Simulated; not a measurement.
The coordinates of a crystal:

```
CELL_PARAMETERS angstrom
2.87747 0.00000 0.00000
0.00000 2.87747 0.00000
0.00000 0.00000 3.97011
ATOMIC_POSITIONS crystal
Pt 0.00000 0.00000 0.00000
Pt 0.50000 0.50000 0.50000
```

**What would you see if this were drawn?**

The element is platinum. Its lattice is body-centred tetragonal, its space group I4/mmm (No. 139). The cell holds two atoms. Pt is linked to twelve Pt in a cuboctahedral arrangement at 2.84 to 2.88 Å. The bonds build a three-dimensional framework.

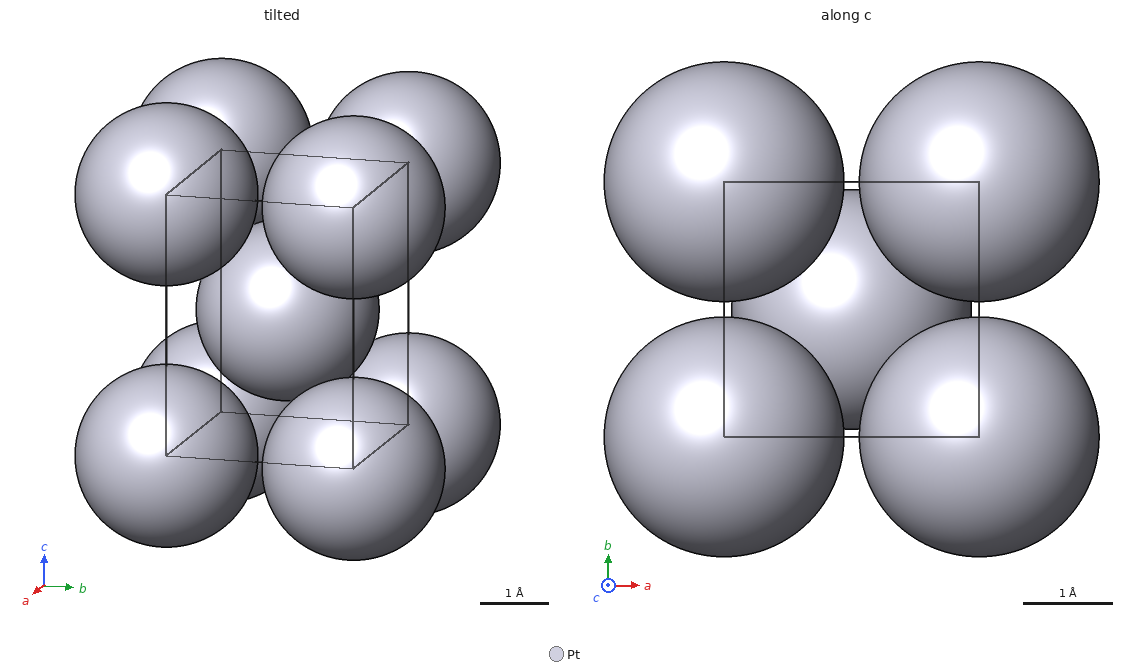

The image is a space-filling drawing of a crystal, viewed slightly off an axis and along the c axis. Lines trace the edges of the conventional unit cell.

The structure comes from a measured structure from the Crystallography Open Database. The cell was then strained or its atoms displaced on purpose. A calculation with the program used it as input.

At this level of theory the cell isn't at rest (stretched, at -11 GPa), so its distances can differ from those at equilibrium, the more so the softer the solid.

Run time: the PBE single point behind this needed 8.7 s on 2 threads of Intel Xeon at 2.7 GHz, with a peak memory of 0.57 GiB. Launch command: `dft run input.yaml --threads 2 --pin off --max-ram 5120MiB --backend cpu --events-out ev --progress --plain --runs-dir out`. The host was shared, and the program was a development build.
